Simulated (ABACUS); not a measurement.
# SiO2 (I-42d) in ABACUS: reference runs

Reference runs on SiO2: the cell as given and a disturbed copy.

Everything below comes from runs of ABACUS 3.10.1. Logs are shortened: lines on timing, memory, paths and dates and some standing lists are left out, and cuts for length are marked.

## Step 1: The structure

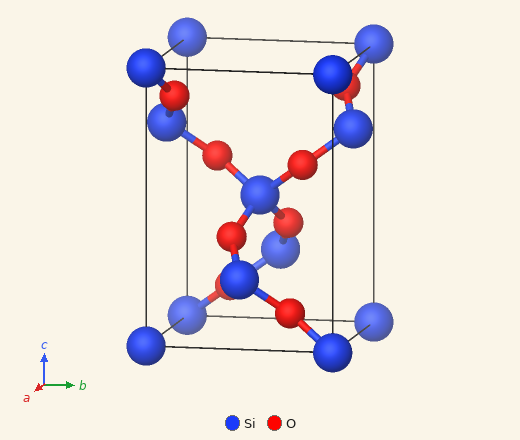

The structure, seen slightly off an axis (silicon blue, oxygen red).

The cell comes from a database or a generator and needn't be the stable form of this composition.

## Step 2: Single point, PBE

Contents of INPUT:

```
INPUT_PARAMETERS
suffix              SiO2
calculation         scf
basis_type          pw
pseudo_dir          ./
symmetry            1
dft_functional      pbe
ecutwfc             84
pseudo_rcut         10
nspin               1
nbands              20
ks_solver           dav
smearing_method     fd
smearing_sigma      0.00367493
scf_thr             1e-08
scf_nmax            100
mixing_type         broyden
mixing_beta         0.7
cal_force           1
cal_stress          1
kpar                4
```

Contents of STRU:

```
ATOMIC_SPECIES
Si 28.0850 Si.upf
O 15.9990 O.upf

LATTICE_CONSTANT
1.8897261246

LATTICE_VECTORS
-2.4772904627 2.4772904627 3.6556712422
2.4772904627 -2.4772904627 3.6556712422
2.4772904627 2.4772904627 -3.6556712422

ATOMIC_POSITIONS
Direct

Si
0.0
2
0.7500000000 0.2500000000 0.5000000000 1 1 1
0.0000000000 0.0000000000 0.0000000000 1 1 1

O
0.0
4
0.8750000000 0.0282138700 0.6532138700 1 1 1
0.7782138700 0.1250000000 0.1532138700 1 1 1
0.9717861300 0.6250000000 0.8467861300 1 1 1
0.3750000000 0.2217861300 0.3467861300 1 1 1
```

Contents of KPT:

```
K_POINTS
0
Gamma
8 8 8 0 0 0
```

Potentials or basis: PseudoDojo NC SR 0.4.1 PBE standard, plane waves.

Launch:

```sh
> OMP_NUM_THREADS=1 mpirun -np 4 abacus > log
```

running log:

```text
ABACUS v3.10.1

               Atomic-orbital Based Ab-initio Computation at UStc

 ------------------------------------------------------------------------------------

 READING GENERAL INFORMATION
                           global_out_dir = OUT.SiO2/
                           global_in_card = INPUT
                               pseudo_dir = ./
                              orbital_dir =
                                    DSIZE = 4
                                    GSIZE = 1

 READING UNITCELL INFORMATION
                                    ntype = 2
                  lattice constant (Bohr) = 1.88973
              lattice constant (Angstrom) = 1

 READING ATOM TYPE 1
                               atom label = Si
                      L=0, number of zeta = 1
                      L=1, number of zeta = 1
                      L=2, number of zeta = 1
             number of atom for this type = 2

 READING ATOM TYPE 2
                               atom label = O
                      L=0, number of zeta = 1
                      L=1, number of zeta = 1
                      L=2, number of zeta = 1
             number of atom for this type = 4

                        TOTAL ATOM NUMBER = 6
DIRECT COORDINATES
    atom                   x                   y                   z     mag                  vx                  vy                  vz
taud_Si1            0.7500000000        0.2500000000        0.5000000000  0.0000        0.0000000000        0.0000000000        0.0000000000
taud_Si2            0.0000000000        0.0000000000        0.0000000000  0.0000        0.0000000000        0.0000000000        0.0000000000
taud_O1            0.8750000000        0.0282138700        0.6532138700  0.0000        0.0000000000        0.0000000000        0.0000000000
taud_O2            0.7782138700        0.1250000000        0.1532138700  0.0000        0.0000000000        0.0000000000        0.0000000000
taud_O3            0.9717861300        0.6250000000        0.8467861300  0.0000        0.0000000000        0.0000000000        0.0000000000
taud_O4            0.3750000000        0.2217861300        0.3467861300  0.0000        0.0000000000        0.0000000000        0.0000000000

                          Volume (Bohr^3) = 605.588
                             Volume (A^3) = 89.7388

 Lattice vectors: (Cartesian coordinate: in unit of a_0)
             -2.47729            +2.47729            +3.65567
             +2.47729            -2.47729            +3.65567
             +2.47729            +2.47729            -3.65567
 Reciprocal vectors: (Cartesian coordinate: in unit of 2 pi/a_0)
                   +0           +0.201833           +0.136774
            +0.201833                  +0           +0.136774
            +0.201833           +0.201833                  +0
 The esolver type has been set to : ksdft_pw

                PAO radial cut off (Bohr) = 10

 Read in pseudopotential file is Si.upf
                     pseudopotential type = NC
          exchange-correlation functional = PBE
                 nonlocal core correction = 1
                        valence electrons = 4
                                     lmax = 2
                           number of zeta = 2
                     number of projectors = 6
                           L of projector = 0
[... 5 lines left out ...]
                PAO radial cut off (Bohr) = 10

 Read in pseudopotential file is O.upf
                     pseudopotential type = NC
          exchange-correlation functional = PBE
                 nonlocal core correction = 1
                        valence electrons = 6
                                     lmax = 2
                           number of zeta = 2
                     number of projectors = 5
                           L of projector = 0
                           L of projector = 0
                           L of projector = 1
                           L of projector = 1
                           L of projector = 2
     initial pseudo atomic orbital number = 24

 SETUP THE ELECTRONS NUMBER
            electron number of element Si = 4
      total electron number of element Si = 8
             electron number of element O = 6
       total electron number of element O = 24
            AUTOSET number of electrons:  = 32
                           occupied bands = 16
                                   NBANDS = 20
                                   NLOCAL = 54

 SETUP THE PLANE WAVE BASIS
 energy cutoff for charge/potential (unit:Ry) = 336
            fft grid for charge/potential = [ 60, 60, 60 ]
                        fft grid division = [ 1, 1, 1 ]
        big fft grid for charge/potential = [ 60, 60, 60 ]
                                     nbxx = 216000
                                     nrxx = 216000

 SETUP PLANE WAVES FOR CHARGE/POTENTIAL
                    number of plane waves = 63001
                         number of sticks = 2443

 PARALLEL PW FOR CHARGE/POTENTIAL
     PROC   COLUMNS(POT)             PW
        1           2443          63001
 --------------- sum -------------------
        1           2443          63001
                            number of |g| = 3597
                                  max |g| = 30.3907
                                  min |g| = 0

----------- Double Check Mixing Parameters Begin ------------
mixing_type: broyden
mixing_beta: 0.7
mixing_gg0: 1
mixing_gg0_min: 0.1
mixing_ndim: 8
----------- Double Check Mixing Parameters End ------------

 LATTICE VECTORS: (CARTESIAN COORDINATE: IN UNIT OF A0)
             -2.47729            +2.47729            +3.65567
             +2.47729            -2.47729            +3.65567
             +2.47729            +2.47729            -3.65567
                       right hand lattice = 1
                                   NORM_A = 5.06339
                                   NORM_B = 5.06339
                                   NORM_C = 5.06339
                           ALPHA (DEGREE) = 121.417
                           BETA  (DEGREE) = 121.417
                           GAMMA (DEGREE) = 87.5633

 The lattice vectors have been changed (STRU_SIMPLE.cif)

(for optimal symmetric configuration:)
                             BRAVAIS TYPE = 6
                     BRAVAIS LATTICE NAME = 06. Tetrogonal I (body-centered)
                                    ibrav = 6
                                    IBRAV = 6
                                  BRAVAIS = BODY CENTERED TETROGONAL CELL
                       LATTICE CONSTANT A = 4.95458
                                C/A RATIO = 1.47567
Original cell was already a primitive cell.
                        ROTATION MATRICES = 16
              PURE POINT GROUP OPERATIONS = 4
                   SPACE GROUP OPERATIONS = 8
                                       C2 = 1
                                       C3 = 0
                                       C4 = 0
                                       C6 = 0
                                       S1 = 0
                                       S3 = 0
                                       S4 = 2
                                       S6 = 0
                              POINT GROUP = S_4
                                       C2 = 3
                                       C3 = 0
                                       C4 = 0
                                       C6 = 0
                                       S1 = 2
                                       S3 = 0
                                       S4 = 2
                                       S6 = 0
               POINT GROUP IN SPACE GROUP = D_2d

 SETUP K-POINTS
                                    nspin = 1
                   Input type of k points = Monkhorst-Pack(Gamma)
                                   nkstot = 512
                       right hand lattice = 1
(for reciprocal lattice: )
                             BRAVAIS TYPE = 6
                     BRAVAIS LATTICE NAME = 06. Tetrogonal I (body-centered)
                                    ibrav = 6
                       right hand lattice = 1
(for k-lattice: )
                             BRAVAIS TYPE = 6
                     BRAVAIS LATTICE NAME = 06. Tetrogonal I (body-centered)
                                    ibrav = 6
                       right hand lattice = 1
                        ROTATION MATRICES = 16
                               nkstot_ibz = 59
K-POINTS REDUCTION ACCORDING TO SYMMETRY
     IBZ    DIRECT_X    DIRECT_Y    DIRECT_Z  WEIGHT  ibz2bz
       1  0.00000000  0.00000000  0.00000000  0.0020       0
       2 -0.12500000  0.00000000  0.12500000  0.0156       1
       3 -0.25000000  0.00000000  0.25000000  0.0156       2
       4 -0.37500000  0.00000000  0.37500000  0.0156       3
       5  0.50000000  0.00000000  0.50000000  0.0078       4
       6 -0.12500000 -0.12500000  0.25000000  0.0156       9
[... 22 lines left out ...]
      29 -0.25000000  0.25000000  0.12500000  0.0156      86
      30 -0.25000000  0.12500000  0.25000000  0.0156      87
[... 29 further k points ...]

                               nkstot now = 59
[... K-POINTS DIRECT COORDINATES: 59 rows ...]

           k-point number in this process = 15
       minimum distributed K point number = 14
[... stars of the k points ...]

[... K-POINTS CARTESIAN COORDINATES: 15 rows ...]

[... K-POINTS DIRECT COORDINATES: 15 rows ...]

 SETUP PLANE WAVES FOR WAVE FUNCTIONS
     energy cutoff for wavefunc (unit:Ry) = 84
              fft grid for wave functions = [ 60, 60, 60 ]
                    number of plane waves = 10057
                         number of sticks = 721

 PARALLEL PW FOR WAVE FUNCTIONS
     PROC   COLUMNS(POT)             PW
        1            721          10057
 --------------- sum -------------------
        1            721          10057

 SETUP NONLOCAL PSEUDOPOTENTIALS IN PLANE WAVE BASIS
 Si non-local projectors:
 projector 1 L=0
 projector 2 L=0
 projector 3 L=1
 projector 4 L=1
 projector 5 L=2
 projector 6 L=2
 O non-local projectors:
 projector 1 L=0
 projector 2 L=0
 projector 3 L=1
 projector 4 L=1
 projector 5 L=2
      TOTAL NUMBER OF NONLOCAL PROJECTORS = 88

 Init Non-Local PseudoPotential table :
 Init Non-Local-Pseudopotential done.

                                     npwx = 7876

 Make real space PAO into reciprocal space.
       max mesh points in Pseudopotential = 1001
     dq(describe PAO in reciprocal space) = 0.01
                                    max q = 1104

 number of pseudo atomic orbitals for Si is 2
WARNING: norm of atomic wavefunction # 2 of atomic type Si is 0.999847, renormalized

 number of pseudo atomic orbitals for O is 2

 -------------------------------------------
 SELF-CONSISTENT
 -------------------------------------------
                                 init_chg = atomic

 PW ALGORITHM --------------- ION=   1  ELEC=   1--------------------------------

 Density error is 1.46481295891
                          Error Threshold = 0.01
----------------------------------------------------------
     Energy           Rydberg                 eV
----------------------------------------------------------
 E_KohnSham     -149.3064923452      -2031.4190442880
 E_Harris       -137.5583363623      -1871.5771819273
 E_Fermi        0.1918181547         2.6098198837
----------------------------------------------------------
[... 75 lines left out ...]
 Density error is 8.47307935127e-09
                          Error Threshold = 1.42702723008e-09
----------------------------------------------------------
     Energy           Rydberg                 eV
----------------------------------------------------------
 E_KohnSham     -149.8166793204      -2038.3604941961
 E_KS(sigma->0) -149.8166793204      -2038.3604941961
 E_Harris       -149.8157584470      -2038.3479650713
 E_band         -13.8709513520       -188.7239750677
 E_one_elec     -96.0152439116       -1306.3544120582
 E_Hartree      63.5473360997        864.6058636771
 E_xc           -40.4686687704       -550.6044857526
 E_Ewald        -76.8801027380       -1046.0074600625
 E_entropy(-TS) 0.0000000000         0.0000000000
 E_descf        0.0000000000         0.0000000000
 E_exx          0.0000000000         0.0000000000
 E_Fermi        0.2976884647         4.0502593488
----------------------------------------------------------

 charge density convergence is achieved
 final etot is -2038.3604942 eV
 EFERMI = 4.0502593488 eV

 STATE ENERGY(eV) AND OCCUPATIONS    NSPIN == 1
 1/15 kpoint (Cartesian) = 0.0000 0.0000 0.0000 (7849 pws)
       1       -18.3601     0.00390625
       2       -16.2803     0.00390625
       3       -16.2803     0.00390625
       4       -16.2209     0.00390625
       5       -8.43429     0.00390625
       6       -4.74675     0.00390625
[... 12 lines left out ...]
      19        11.4537    1.93283e-67
      20        11.4537    1.93283e-67
[... 93 lines left out ...]
       4       -16.2529      0.0312500
       5       -8.11424      0.0312500
       6       -4.87434      0.0312500
[... 12 lines left out ...]
      19        10.8960    1.08106e-61
      20        11.2798    5.01352e-65

[... levels at 9 further k points ...]

------------------------------------------------------------------------------------------
 TOTAL-FORCE (eV/Angstrom)
------------------------------------------------------------------------------------------
                       Si1         0.0000000000         0.0000000000         0.0000000000
                       Si2         0.0000000000         0.0000000000         0.0000000000
                        O1        -0.2290610758         0.0000000000         0.0000000000
                        O2         0.0000000000        -0.2290610758         0.0000000000
                        O3         0.0000000000         0.2290610758         0.0000000000
                        O4         0.2290610758         0.0000000000         0.0000000000
------------------------------------------------------------------------------------------

----------------------------------------------------------------
 TOTAL-STRESS (KBAR)
----------------------------------------------------------------
        39.6627409960        -0.0000000000        -0.0000000000
        -0.0000000000        39.6627409960         0.0000000000
        -0.0000000000        -0.0000000000        38.7481654602
----------------------------------------------------------------
 TOTAL-PRESSURE: 39.357882 KBAR

 --------------------------------------------
 !FINAL_ETOT_IS -2038.3604941961114037 eV
 --------------------------------------------
```

Run time: 31 s. Hardware: 4 MPI ranks of AMD EPYC 9R45 (Zen 5), shared host; peak memory 0.72 GiB.

Results:

```yaml
Free_energy: -2038.3605 eV
Pressure: 3.9 GPa
Largest_force: 0.229 eV/Å
Band_gap_on_the_k_mesh: 5.96 eV, direct
```

Forces in eV/Å, atoms in the order of the input:
```
Si   0.000  0.000  0.000
Si   0.000  0.000  0.000
O   -0.229  0.000  0.000
O    0.000 -0.229  0.000
O    0.000  0.229  0.000
O    0.229  0.000  0.000
```

Stress tensor (GPa, compression positive):
```
3.97 0.00 0.00
0.00 3.97 0.00
0.00 0.00 3.87
```

Levels at points of the mesh, in eV from the valence-band top:
```tsv
k point	band 12	band 13	band 14	band 15	band 16
(0.00, 0.00, 0.00)	-1.61	-1.55	-0.69	0.00	0.00
(0.50, 0.00, 0.50)	-1.62	-1.49	-0.79	-0.49	-0.14
(0.50, 0.50, 0.00)	-2.07	-0.97	-0.97	-0.34	-0.34
(0.50, 0.50, 0.50)	-2.08	-1.47	-1.47	-0.32	-0.32
```

Caveat: there are fewer bands than atomic start orbitals, so a level may be missed at k points of high symmetry.

[end of part 1 of 2]
